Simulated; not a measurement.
Start from this file.

```cif
data_structure
_symmetry_space_group_name_H-M 'P 1'
_symmetry_Int_Tables_number 1
_cell_length_a 3.8683
_cell_length_b 3.8683
_cell_length_c 5.0662
_cell_angle_alpha 90.000
_cell_angle_beta 90.000
_cell_angle_gamma 90.000
_cell_volume 75.81
loop_
_atom_site_label
_atom_site_type_symbol
_atom_site_fract_x
_atom_site_fract_y
_atom_site_fract_z
_atom_site_occupancy
Sn1 Sn 0.00000 0.50000 0.22878 1
Sn2 Sn 0.50000 0.00000 0.77122 1
O1 O 0.50000 0.50000 0.00000 1
O2 O 0.00000 0.00000 0.00000 1
```

### Summarise the structure in words.

It has the composition SnO. It is primitive tetragonal, space group P4/nmm (No. 129). In the cell are 2 Sn, 2 O, which makes 2 formula units. Sn is coordinated by four O at 2.25 Å. Each O has four Sn in a distorted tetrahedral arrangement at 2.25 Å. The bonds build SnO layers parallel to (001).

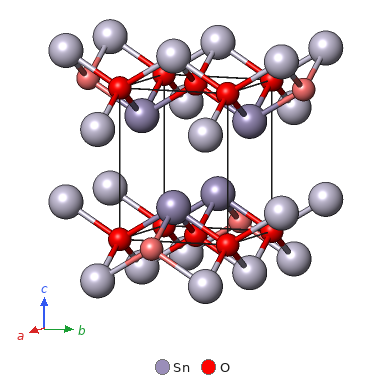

Drawn in the ball-and-stick manner and seen slightly off an axis. The conventional unit cell is outlined; an atom on or near a face, edge or corner is repeated at each equivalent position. Atoms just outside the outline that bond to atoms inside are added, in fainter colours.

Starting structure: a structure listed in the Materials Project. Earlier steps of the study, as a rule a relaxation of our own, may have changed the cell and positions, so they can lie some per cent off the listed ones. A calculation with the program used it as input.

Time and hardware: a run of the PBE phonon calculation behind this took 2.4 min (wall time) on 4 threads of Intel Xeon at 2.5 GHz (Skylake/Cascade Lake), with a peak memory of 1.3 GiB. The command was `dft run input.yaml --threads 4 --pin off --max-ram 10240MiB --backend cpu --events-out ev --progress --plain --runs-dir out`. The host was shared, and the program was a development build.
